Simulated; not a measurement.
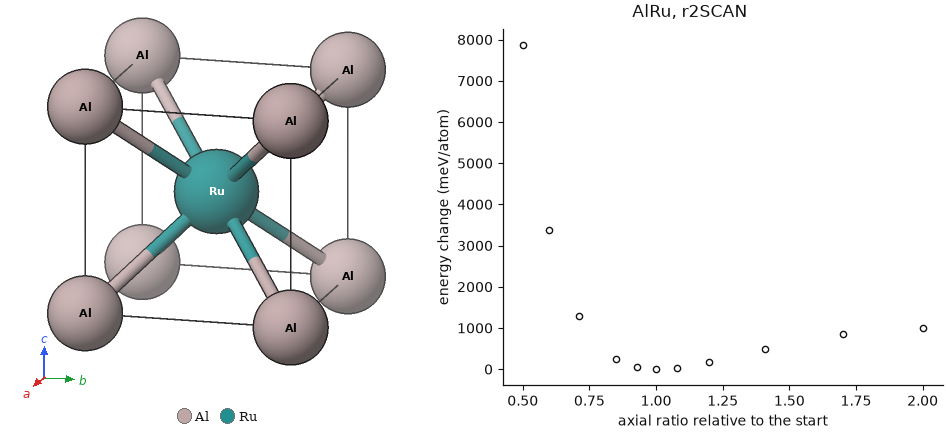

The plot gives the computed energy change against relative axial ratio for AlRu, space group Pm-3m (No. 221). The cell is drawn beside the plot.

Starting cell:
```yaml
crystal:
  lattice:
    - [2.99160, 0.00000, 0.00000]
    - [0.00000, 2.99160, 0.00000]
    - [0.00000, 0.00000, 2.99160]
  atoms:
    - { symbol: Al, position: [0.00000, 0.00000, 0.00000] }
    - { symbol: Ru, position: [0.50000, 0.50000, 0.50000] }
```

Method: deformation of a crystal at fixed volume, lengths along the axis scaled against those across it, fractional coordinates fixed, by plane-wave density functional theory with PAW datasets, free energies less that of the undisturbed cell, pressure positive in compression; scalar-relativistic. Level: r2SCAN, no spin polarisation.

wave cutoff 500 eV; k mesh 22×22×22; occupations Gaussian; smearing width 0.15 eV; k shift (0, 0, 0) (mesh steps); start as given; path trigonal; axis direction (0.5774, 0.5774, 0.5774) (Cartesian unit vector).

From this curve and the settings, what does the calculation give for the pressure at the same points?

The pressure goes from 172 GPa at relative axial ratio 0.50 to 23 GPa at 2.00, not monotonically, with a low of −2 GPa at 1.00, and changes sign near 0.92 and 1.11.

```json
{"axial ratio relative to the start": "0.50", "pressure (GPa)": "172"}
{"axial ratio relative to the start": "0.60", "pressure (GPa)": "75"}
{"axial ratio relative to the start": "0.71", "pressure (GPa)": "28"}
{"axial ratio relative to the start": "0.85", "pressure (GPa)": "4"}
{"axial ratio relative to the start": "0.93", "pressure (GPa)": "-1"}
{"axial ratio relative to the start": "1.00", "pressure (GPa)": "-2"}
{"axial ratio relative to the start": "1.08", "pressure (GPa)": "-1"}
{"axial ratio relative to the start": "1.20", "pressure (GPa)": "3"}
{"axial ratio relative to the start": "1.41", "pressure (GPa)": "12"}
{"axial ratio relative to the start": "1.70", "pressure (GPa)": "21"}
{"axial ratio relative to the start": "2.00", "pressure (GPa)": "23"}
```

Limits of the calculation: atoms far too close at some points of the scan; reference crystal is not relaxed.

Timing: 11 of the runs behind this (r2SCAN single point; inputs of 2 atoms) needed 10 to 48 s of wall time each (median 33 s), on one thread of Intel Xeon at 2.7 GHz. Launch command: `dft run input.yaml --threads 1 --pin off --max-ram 2560MiB --backend cpu --events-out ev --progress --plain --runs-dir out`. The hosts were shared, and the program was a development build.
